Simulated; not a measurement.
# VN (Fm-3m): zero-pressure volume and bulk modulus with r²SCAN

Aim: take the cell of VN (Fm-3m) to zero pressure with r²SCAN, then fit an equation of state.

Computed with an electronic-structure code (DFT r²SCAN, scalar-relativistic, plane waves, PAW, unless a step's input says otherwise).

1 further run of the same task is left out (it didn't finish). Runs told in other sessions of the task aren't counted.

### 1 Starting point

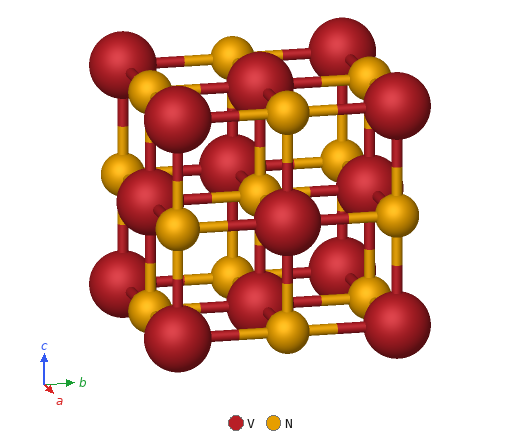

The starting structure, seen slightly off an axis (vanadium red, nitrogen amber). Atoms on the faces are drawn again on the opposite ones. The cell drawn here is the conventional one.

As a file:

```xyz
2
Lattice="0.0000 2.0640 2.0640 2.0640 0.0000 2.0640 2.0640 2.0640 0.0000" Properties=species:S:1:pos:R:3 pbc="T T T"
V     0.0000    0.0000    0.0000
N     2.0640    2.0640    2.0640
```

At PBE, an earlier run found -2.71 GPa for this cell of 8.793 Å³/atom (10×10×10 mesh), metallic, no moment left.

### 2 At the given cell

input.yaml

```yaml
crystal:
  lattice:
    - [0.0, 2.0640009277, 2.0640009277]
    - [2.0640009277, 0.0, 2.0640009277]
    - [2.0640009277, 2.0640009277, 0.0]
  atoms:
    - { symbol: V, position: [0.0, 0.0, 0.0], spin: 0.05 }
    - { symbol: "N", position: [0.5, 0.5, 0.5] }
basis:
  ecutwfc: 500
  ecutrho_ratio: 4
kpoints:
  mp_grid: { grid: [10, 10, 10] }
hamiltonian:
  xc: r2scan
scf:
  occupations: { method: gaussian, width: 0.05 }
output:
  forces: true
  stress: true
  eigenvalues: true
  populations: true
magnetization:
  spin_polarized: true
checkpoint:
  read: start.run
  write: ck
  compress: false
  write_wavefunctions: false
  write_every: 100000
```

start.run holds the state of a PBE run on this cell.

Launch:

```sh
$ dft run input.yaml --threads 4 --pin off --max-ram 8192MiB --backend cpu --events-out ev --progress --plain --runs-dir out
```

Output (excerpt; [...] marks lines left out):

```text
checkpoint.read: the saved state has a plane-wave cutoff of 420 eV and this run 500 eV. It starts from the saved density, and keeps saved orbitals only where an evaluate: run saved them
Warning: checkpoint.read: basis.xc_grid differs: saved 2, current 4 (points along each axis for each point of the dense box; where the key is left out runs that use forces, runs that use the stress, dielectric runs by a finite field, finite-displacement phonons, runs of [...]
Warning: checkpoint.read: spin seed differs: saved 3a86ac3deae6…, current 3af5e6871fa9…; the loaded state replaces the seed-built initial guess (but the starting_ns of a DFT+U solve that opens without the state's occupation matrices), so the run may converge into the producing seed's [...]
Warning: checkpoint.read: hamiltonian.xc differs: saved pbe, current r2scan; the SCF iterates under this deck's functional from the saved state
Warning: RAYON_NUM_THREADS=4 ignored (pool sized by the plan → 4); use --threads N
[...]
Pseudopotentials: kind: paw
Pseudopotential: V, paw, valence charge 13, recommended cutoff 500 eV (meta_gga), V.paw
Pseudopotential: N, paw, valence charge 5, recommended cutoff 500 eV (meta_gga), N.paw
Functional definition: r2SCAN
[...]
Crystal: 2 atoms, lattice volume = 17.586 Å³
Basis set: ecut = 500 eV, 459 PW (Γ), exchange–correlation on 96×96×96 points (64 copies of the dense FFT grid, shifted against one another)
Bands: 14, of which v1, the nominal top of the filled ones, is band 9 counted from 1 (8 counted from 0)
Symmetry: 48 space group operations
Space group: Fm-3m (ITA 225), of the structure as read, at distance tolerance 2.6e-5 Å
Magnetic group: BNS 225.116 (UNI 1618), of the structure as read, at distance tolerance 2.6e-5 Å
k-points: 47 of 1000
[...]
SCF iter   4: F=—  HF=-3304.181632 eV  |F-HF|=—  |Δ(HF+E_count)|=   1.16e-2  Δρ=1.47e-4 (↑1.47e-4 ↓1.25e-4)  dr2=9.69e-6  dr2_τ=2.99e-7  dr2_m=3.75e-7  M=1.052 μB ∫|m|=1.093 μB  ethr=5.56e-6  ⟨swp⟩=1.0  Hψ=3715  notcnv=0
an SCF towards Hund's moment on open shells that bore less, with the run's symmetry operations kept, reached no lower state that the run goes on to. This is no proof of a minimum
at 8 of the mixer's solves, the last at iteration 16, it left a direction of its history that read negative out of its fit and stepped the other way along it
this state was not tested for a lower state beside it, because the mixer in use, unlike msr1, does not test its closes by its own steps (another_mixer; see scf.mixing.algorithm and scf.lower_state_search)
SCF converged after 27 iterations
Magnetization: 0.1560 μB (9.0780 up, 8.9220 down)
Absolute magnetization: 0.1633 μB (∫|ρ↑−ρ↓|, with the PAW one-centre terms)
Spin contamination: 0.0005 ħ² per cell (⟨S²⟩ above its minimum at these occupations)
Per-site moments (μB) at R_I (Å): [(0.131506096449994, 0.8514003826762501), (-0.0030907091265693224, 0.8514003826762501)]
Free energy (F): -3304.183473 eV
[...]
E sigma→0 (E₀):  -3304.182718 eV
Entropy (-TS):   -0.001510 eV (-0.755 meV/atom)
Fermi energy:    18.436149 eV
[...]
--- Forces (eV/Å), atoms counted from 1 ---
  atom   1  V     -0.00000000     0.00000000    -0.00000000
  atom   2  N      0.00000000    -0.00000000    -0.00000000
[...]
--- Stress (GPa, compression-positive) ---
       -6.687845       0.000000       0.000000
        0.000000      -6.687845       0.000000
       -0.000000       0.000000      -6.687845
  P = ⅓ Tr σ = -6.6878 GPa (-66.878 kbar)
--- Band table (eV; the first three rows and the last of 94) ---
  k-point 0 ↑: bands = ["-49.8035", "-22.2970", "-22.2970", "-22.2970", "-0.6092", "15.9812", "15.9812", "15.9812", "16.7520", "16.7520", "16.7520", "18.0060", "18.0060", "24.8762"]
[...]
--- Löwdin populations: 2 sites ---
  site symbol       q [e]    m [muB]
     0      V     12.0658     0.1627
     1      N      5.8589    -0.0064
  spilling = 0.004187 (of n_electrons = 18.000000)
```

It took 8.3 s on 4 threads of Arm Neoverse V1, shared host; peak memory 0.4 GiB.

In short: volume 8.793 Å³/atom, pressure -6.69 GPa, no gap, spin moments in the atoms' spheres V 0.13 μB.

### 3 Stepping to 8.401 Å³/atom

input.yaml

```yaml
crystal:
  lattice:
    - [0.0, 2.0328584721, 2.0328584721]
    - [2.0328584721, 0.0, 2.0328584721]
    - [2.0328584721, 2.0328584721, 0.0]
  atoms:
    - { symbol: V, position: [0.0, 0.0, 0.0], spin: 0.14 }
    - { symbol: "N", position: [0.5, 0.5, 0.5] }
basis:
  ecutwfc: 500
  ecutrho_ratio: 4
kpoints:
  mp_grid: { grid: [10, 10, 10] }
hamiltonian:
  xc: r2scan
scf:
  occupations: { method: gaussian, width: 0.05 }
output:
  forces: true
  stress: true
  eigenvalues: true
  populations: true
magnetization:
  spin_polarized: true
```

Launch:

```sh
$ dft run input.yaml --threads 4 --pin off --max-ram 8192MiB --backend cpu --events-out ev --progress --plain --runs-dir out
```

Output (excerpt; [...] marks lines left out):

```text
Warning: RAYON_NUM_THREADS=4 ignored (pool sized by the plan → 4); use --threads N
[...]
Pseudopotentials: kind: paw
Pseudopotential: V, paw, valence charge 13, recommended cutoff 500 eV (meta_gga), V.paw
Pseudopotential: N, paw, valence charge 5, recommended cutoff 500 eV (meta_gga), N.paw
Functional definition: r2SCAN
[...]
Crystal: 2 atoms, lattice volume = 16.802 Å³
Basis set: ecut = 500 eV, 411 PW (Γ), exchange–correlation on 96×96×96 points (64 copies of the dense FFT grid, shifted against one another)
Bands: 14, of which v1, the nominal top of the filled ones, is band 9 counted from 1 (8 counted from 0)
Symmetry: 48 space group operations
Space group: Fm-3m (ITA 225), of the structure as read, at distance tolerance 2.6e-5 Å
Magnetic group: BNS 225.116 (UNI 1618), of the structure as read, at distance tolerance 2.6e-5 Å
k-points: 47 of 1000
[...]
Starting moments: Σ|m| = 0.14 μB on 1 of 2 sites
[...]
Per-site moments (μB) at R_I (Å): [(0.11936655663803844, 0.8385541197412499), (-0.0011031816091608294, 0.8385541197412499)]
Free energy (F): -3304.179848 eV
[...]
E sigma→0 (E₀):  -3304.179035 eV
Entropy (-TS):   -0.001626 eV (-0.813 meV/atom)
Fermi energy:    19.458919 eV
[...]
--- Forces (eV/Å), atoms counted from 1 ---
  atom   1  V     -0.00000000     0.00000000     0.00000000
  atom   2  N      0.00000000     0.00000000    -0.00000000
[...]
--- Stress (GPa, compression-positive) ---
        8.787765       0.000000       0.000000
        0.000000       8.787765      -0.000000
        0.000000       0.000000       8.787765
  P = ⅓ Tr σ = 8.7878 GPa (87.878 kbar)
--- Band table (eV; the first three rows and the last of 94) ---
  k-point 0 ↑: bands = ["-48.7876", "-21.2554", "-21.2554", "-21.2554", "0.0240", "16.8809", "16.8809", "16.8809", "17.6586", "17.6586", "17.6586", "18.9859", "18.9859", "26.4297"]
[...]
--- Löwdin populations: 2 sites ---
  site symbol       q [e]    m [muB]
     0      V     12.0880     0.1490
     1      N      5.8372    -0.0039
  spilling = 0.004159 (of n_electrons = 18.000000)
```

Wall time 3 s (4 threads of Arm Neoverse V1, shared host); peak memory 0.37 GiB.

This gives: volume 8.401 Å³/atom, pressure 8.79 GPa, no gap, spin moments in the atoms' spheres V 0.12 μB.

### 4 Stepping to 8.611 Å³/atom

input.yaml

```yaml
crystal:
  lattice:
    - [0.0, 2.0496936011, 2.0496936011]
    - [2.0496936011, 0.0, 2.0496936011]
    - [2.0496936011, 2.0496936011, 0.0]
  atoms:
    - { symbol: V, position: [0.0, 0.0, 0.0], spin: 0.13 }
    - { symbol: "N", position: [0.5, 0.5, 0.5] }
basis:
  ecutwfc: 500
  ecutrho_ratio: 4
kpoints:
  mp_grid: { grid: [10, 10, 10] }
hamiltonian:
  xc: r2scan
scf:
  occupations: { method: gaussian, width: 0.05 }
output:
  forces: true
  stress: true
  eigenvalues: true
  populations: true
magnetization:
  spin_polarized: true
```

Launch:

```sh
$ dft run input.yaml --threads 4 --pin off --max-ram 8192MiB --backend cpu --events-out ev --progress --plain --runs-dir out
```

Output (excerpt; [...] marks lines left out):

```text
Warning: RAYON_NUM_THREADS=4 ignored (pool sized by the plan → 4); use --threads N
[...]
Pseudopotentials: kind: paw
Pseudopotential: V, paw, valence charge 13, recommended cutoff 500 eV (meta_gga), V.paw
Pseudopotential: N, paw, valence charge 5, recommended cutoff 500 eV (meta_gga), N.paw
Functional definition: r2SCAN
[...]
Crystal: 2 atoms, lattice volume = 17.223 Å³
Basis set: ecut = 500 eV, 411 PW (Γ), exchange–correlation on 96×96×96 points (64 copies of the dense FFT grid, shifted against one another)
Bands: 14, of which v1, the nominal top of the filled ones, is band 9 counted from 1 (8 counted from 0)
Symmetry: 48 space group operations
Space group: Fm-3m (ITA 225), of the structure as read, at distance tolerance 2.6e-5 Å
Magnetic group: BNS 225.116 (UNI 1618), of the structure as read, at distance tolerance 2.6e-5 Å
k-points: 47 of 1000
[...]
Starting moments: Σ|m| = 0.13 μB on 1 of 2 sites
[...]
Per-site moments (μB) at R_I (Å): [(0.12659362994623322, 0.8454986104537501), (-0.002144180711341564, 0.8454986104537501)]
Free energy (F): -3304.191175 eV
[...]
E sigma→0 (E₀):  -3304.190401 eV
Entropy (-TS):   -0.001548 eV (-0.774 meV/atom)
Fermi energy:    18.899532 eV
[...]
--- Forces (eV/Å), atoms counted from 1 ---
  atom   1  V     -0.00000000     0.00000000    -0.00000000
  atom   2  N      0.00000000    -0.00000000    -0.00000000
[...]
--- Stress (GPa, compression-positive) ---
        0.021138      -0.000000      -0.000000
       -0.000000       0.021138      -0.000000
        0.000000      -0.000000       0.021138
  P = ⅓ Tr σ = 0.0211 GPa (0.211 kbar)
--- Band table (eV; the first three rows and the last of 94) ---
  k-point 0 ↑: bands = ["-49.3432", "-21.8256", "-21.8256", "-21.8256", "-0.3238", "16.3883", "16.3883", "16.3883", "17.1627", "17.1627", "17.1627", "18.4499", "18.4499", "25.5789"]
[...]
--- Löwdin populations: 2 sites ---
  site symbol       q [e]    m [muB]
     0      V     12.0758     0.1572
     1      N      5.8491    -0.0052
  spilling = 0.004173 (of n_electrons = 18.000000)
```

Wall time 5.3 s (4 threads of Arm Neoverse V1, shared host); peak memory 0.4 GiB.

In short: volume 8.611 Å³/atom, pressure 0.02 GPa, no gap, spin moments in the atoms' spheres V 0.13 μB.

[end of part 1 of 2]
